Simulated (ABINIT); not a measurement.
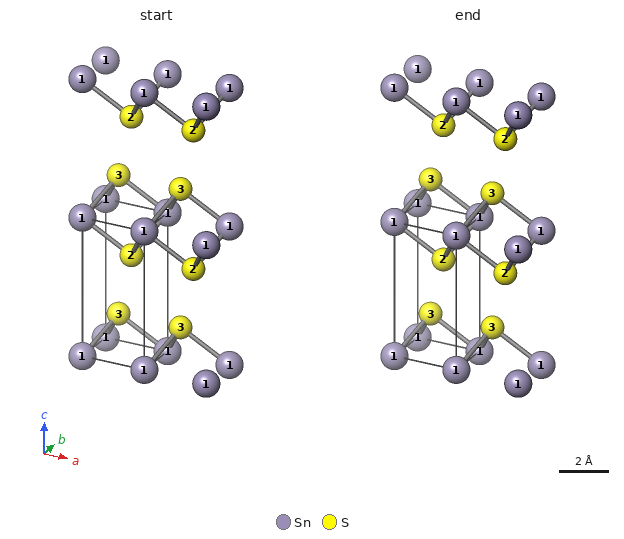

The structure of a crystal of SnS2 (set up in P-3m1) before (left) and after (right) a relaxation, at one scale.

A ball-and-stick model of the cell of the calculation, repeated 2 × 1 × 2 with one cell outlined, seen slightly off an axis.

The run lets cell and atoms move.

The calculation used ABINIT, Kohn-Sham DFT of a periodic cell, LDA, PseudoDojo NC SR LDA v0.4.1 standard.

Input
```
pp_dirpath "./"
pseudos "Sn.upf, S.upf"

acell 3*1.0 Angstrom
rprim
     3.6390000000     0.0000000000     0.0000000000
    -1.8195000000     3.1514664444     0.0000000000
     0.0000000000     0.0000000000     5.8680000000
ntypat 2
znucl 50 16
natom 3
typat 1 2 2
chkprim 0
chksymtnons 0
tolsym 1.0e-6
xred
            0.0            0.0            0.0
            2/3            1/3            3/4
            1/3            2/3            1/4

ecut 36.0
ecutsm 0.5

kptopt 1
ngkpt 6 6 4
nshiftk 1
shiftk 0.0 0.0 0.0

ixc 7

nband 17
occopt 3
tsmear 0.05 eV

nstep 80
tolvrs 1.0e-12

iomode 3
prteig 0
prtebands 0
prtwf 0
prtden 0

ionmov 2
optcell 2
ntime 50
tolmxf 2.0e-5
dilatmx 1.08
```

Launched with:
```bash
abinit run.abi > log 2>&1
```

Describe what moved and what it gained.

The largest moves relative to the cell, 0.045 Å, are those of S2 and S3. S3 goes along +c. Sn stays in place. The volume changes by −3.2 %, with a = b 3.639 → 3.637 Å (−0.1 %), c 5.868 → 5.685 Å (−3.1 %). The space group stays P-3m1 (No. 164). The energy falls by 1.8 meV per atom in 12 geometry steps. The largest force component goes from 0.016 to under 0.0001 eV/Å. The pressure goes from −0.52 to 0.00 GPa. Cost: 18 min on 1 thread of Arm Neoverse V1, with other jobs on the host, peak memory 0.13 GiB.
